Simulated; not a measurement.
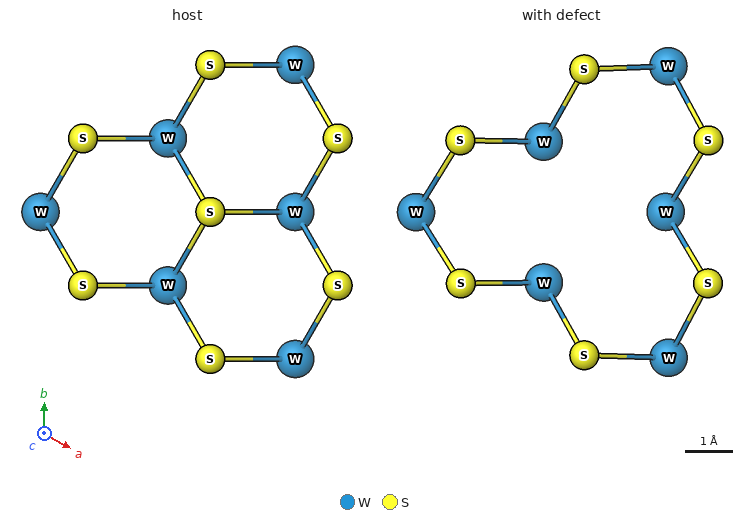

Left: perfect WS2. Right: the same region with one point defect, after relaxing the atoms in a supercell of 39 sites. Style: ball-and-stick. Shown: the atoms within 4.6 Å of one point, in a slice 4.2 Å thick across the line of sight, along the c axis.

Computed with DFT PBE, scalar-relativistic, plane waves, PAW. Settings: plane-wave cutoff 420 eV; k-point mesh 2 × 2 × 2; occupations gaussian; smearing width 0.01 eV; mesh shifted by (0.5, 0.5, 0.5); collinear spin. The cell is small and the k-mesh coarse, so the numbers are rough. A uniform background neutralises the charged cell. The axes drawn are those of the host's conventional cell.

> What kind of defect was made?

A sulfur atom is taken out (a vacancy).

The charge state of the cell is +1.

> How does the lattice respond?

Around the empty S site the host had 3 W at 2.42 Å; after relaxation the nearest atoms are 3 W at 2.40 Å. Of the host's atoms, a sulfur atom moves furthest from its site, by 0.10 Å.

Wall time of the runs, where recorded: PBE single point (39 atoms), 8.5 s; PBE relaxation (38 atoms), 2.4 min. They ran on 4 threads of Intel Xeon 6975P-C (Granite Rapids). This isn't a like-for-like benchmark. The machines were shared with other jobs. The program was a development build.
